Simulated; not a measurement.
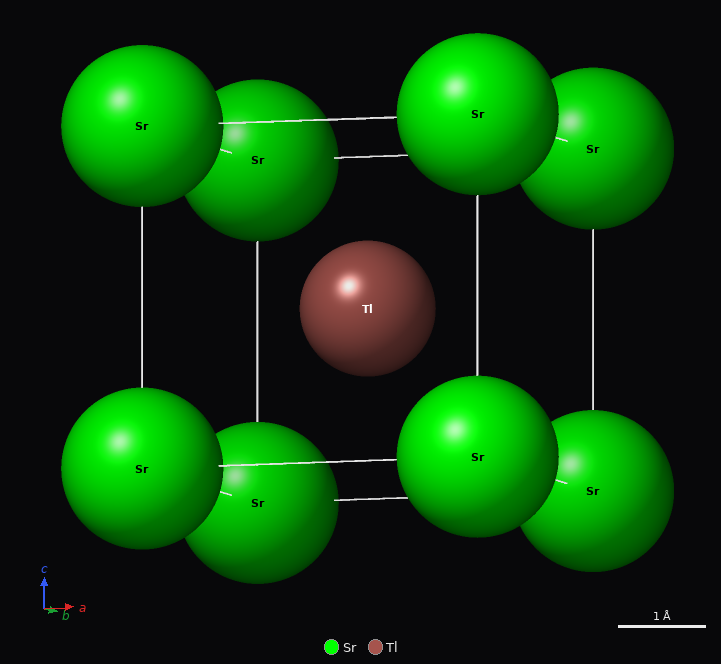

The image is a spheres-only drawing of a crystal, viewed from a general direction. The frame is the conventional unit cell; atoms at its boundary are shown with their periodic copies.

- Its composition is SrTl.
- The lattice is primitive tetragonal and the space group P4/mmm (No. 123).
- Cell content: 1 Sr, 1 Tl, that is 1 formula unit.

The model was built from a structure as deposited in the Crystallography Open Database. The cell was then strained or its atoms displaced on purpose. A calculation with the program used it as input.

Cost: the PBEsol single point behind this (2 atoms in its input) needed 16 s on one thread of Arm Neoverse V1, with a peak memory of 0.43 GiB. The host was shared with other jobs. The program was a development build.
